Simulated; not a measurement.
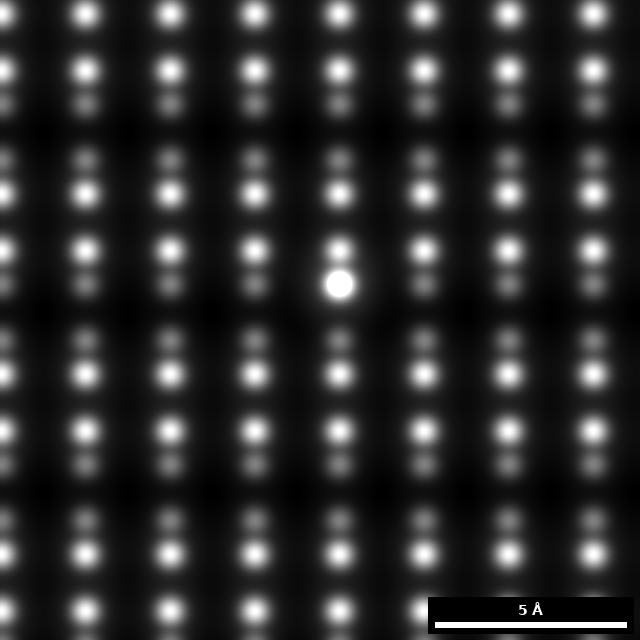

Dark-field STEM-like image of SiNi (Pmmn, No. 59) along [110]. The image is simulated as a sum over atoms of Z^1.6, blurred by a 0.52 Å probe (no channelling). The probe carries 25 % of its weight in a tail 2.5 times as wide. The display is stretched by a gamma of 0.65; percentages refer to the linear signal.

The sample is 1 repeat (4.4 Å) thick. One point defect was put into the perfect crystal, without relaxing the atoms around it. Brightness is counted from the darkest point of the image. Host structure: coordinates from a relaxation with the program, DFT, PAW plane waves, pbe.

Question: Where is the defect (in Å from the left and the top edge), and what does its contrast suggest?

Answer: At about 9 Å from the left and 7 Å from the top. The column is brighter, which points to a heavier atom. The column holds 1 atom (Si) through the sample, and one Si atom is replaced by Sn, so its peak rises to about 745 % of that of its equals.

Run time: the run behind this (4 atoms in its input) needed 4.5 min (wall time) on 2 threads (processor not recorded). The command was `dft run input.yaml --threads 2 --pin off --max-ram 3584MiB --backend cpu --events-out ev --progress --plain --runs-dir out`. The program was a development build.
